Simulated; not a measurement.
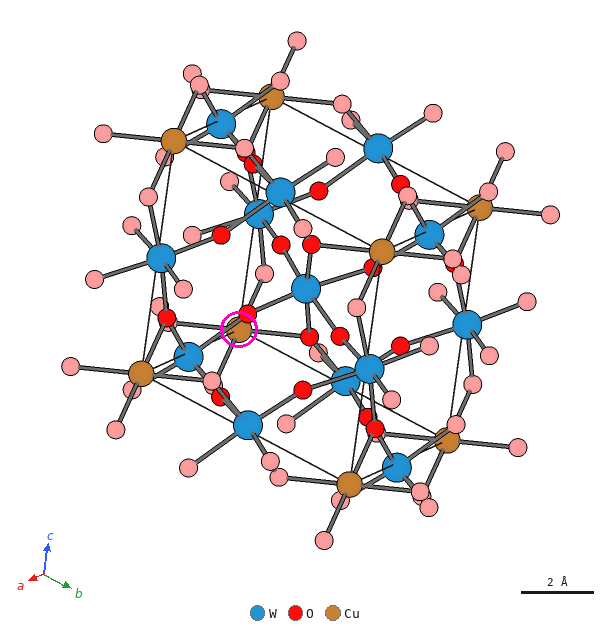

This ball-and-stick model is shown slightly off an axis. The simulation cell is drawn as a box. Outside the box, the atoms bonded to those within are drawn, in fainter colours.

The composition is CuW$_{4}$O$_{12}$.

What are the neighbours of W?

Answer. Six O in a distorted octahedral arrangement at about 1.8 to 2.1 Å.

Identify the circled atom and its coordination.

Answer. It is the only copper atom in the cell, bonded to four O in a square planar arrangement at about 2.2 Å.

Describe the connectivity.

Answer. The bonds build a three-dimensional framework.

Starting structure: a structure listed in the Materials Project, repeated into a supercell with a point defect put in. Later steps of the study changed the cell or its atoms. A calculation with the program used it as input.

A run of the PBE path search behind this (17 atoms in its input) took 9.6 min of wall time on 4 threads of Intel Xeon Platinum 8259CL (Skylake/Cascade Lake), with a peak memory of 1.4 GiB. The host was shared with other jobs. The program was a development build.
